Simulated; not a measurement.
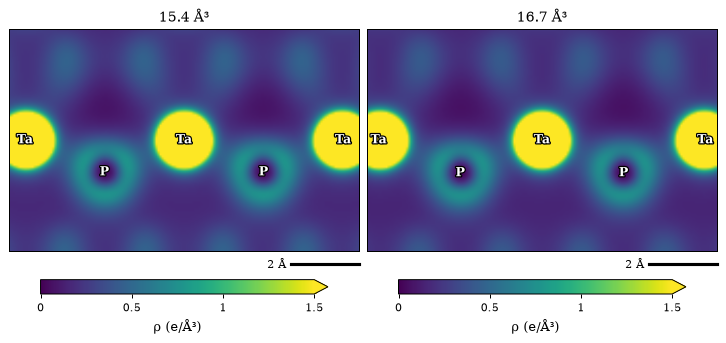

TaP. The valence pseudo-density of cells scaled evenly to different volumes (given per atom above each panel), on the (001) plane of each (indices in the axes of the cell below), at one length scale and on one colour scale.

A structure from a database of computed crystals, not necessarily the ambient phase.

Theory: Kohn-Sham DFT of a periodic cell, PBE, built-in PAW.

The largest cell:

```xyz
4
Lattice="-3.3902 3.3902 0.0000 1.6951 -1.6951 5.8125 0.0000 3.3902 0.0000" Properties=species:S:1:pos:R:3 pbc="T T T"
Ta   -1.6951    1.6951    2.9014
Ta   -1.6951    3.3902    5.8077
P     0.0000    0.0000    1.9346
P     0.0000    1.6951    4.8409
```

| volume (Å³/atom) | Ta–P contact in the plane (Å) | ρ at its midpoint (e/Å³) | pressure (GPa) | 
| --- | --- | --- | --- |
| 15.44 | 2.518 | 0.472 | 6.2 | 
| 16.39 | 2.569 | ? | ? | 
| 16.70 | 2.585 | 0.424 | −9.3 | 

Question: Estimate the missing row, and compare with the calculation.

Answer: Over the known rows ln ρ falls by 1.60 per Å of Ta–P distance (the line through the two), which gives 0.435 e/Å³ at 2.569 Å; the calculation gives 0.435 e/Å³. For the pressure, a straight line in volume between the neighbouring rows gives −5.5 GPa; the calculation gives −6.0, lower because pressure rises ever faster on compression.

Timing: 3 timed runs behind this (PBE single point; inputs of 4 atoms) needed 20 to 22 s of wall time each, on one thread of Intel Xeon at 2.3 GHz. Launch command: `dft run input.yaml --threads 1 --pin off --max-ram 3584MiB --backend cpu --events-out ev --progress --plain --runs-dir out`. The hosts were shared, and the program was a development build.
